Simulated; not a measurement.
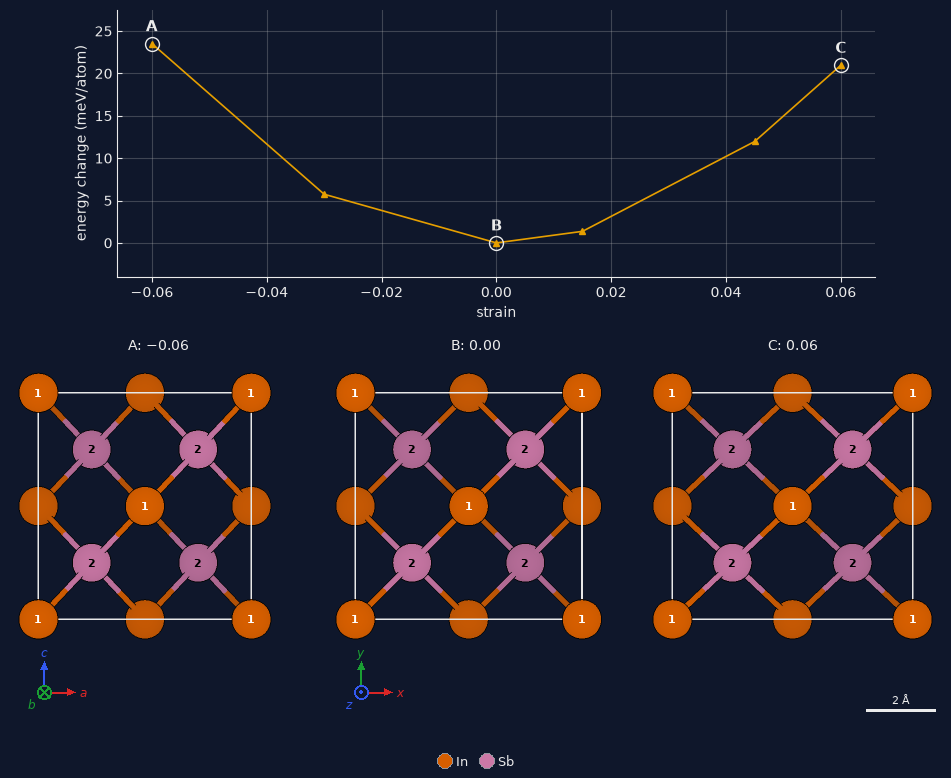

A scan of crystalline InSb (F-43m): the cell is strained along x alone, with the atoms kept at their fractional coordinates. x, y and z are the Cartesian axes of the input. The lettered frames are marked on the plot. The picture is a ball-and-stick view of the conventional cell (4 times the calculation's cell), seen along the b axis. Lengths and directions refer to the drawn axes.

All numbers below come from DFT PBE, scalar-relativistic, plane waves, PAW. Settings: plane-wave cutoff 420 eV; k-point mesh 16 × 16 × 16; occupations gaussian; smearing width 0.15 eV; no spin polarisation. Energies (free energies at the smearing named) are counted from the relaxed crystal.

Question: What does the scan show?

Answer: The lowest computed point lies at the strain 0.00 (0.0 meV/atom). At the ends of the scan the energy is 23.5 meV/atom (−0.06) and 21.0 meV/atom (0.06). The distortion takes the space group from F-43m to I-4m2. At the strain −0.06 the cell of the drawing goes a 6.635 → 6.237 Å.

The computed points:

```tsv
strain	energy change (meV/atom)
−0.060	23.5
−0.030	5.7
0.000	0.0
0.015	1.4
0.045	12.0
0.060	21.0
```

Run times: 6 of the runs behind this (PBE single point; inputs of 2 atoms) took 10 to 72 s of wall time each (median 48 s), on 1 to 2 threads of Arm Neoverse V1 or Arm Neoverse V2. The hosts were shared, so the times are rough. The program was a development build.
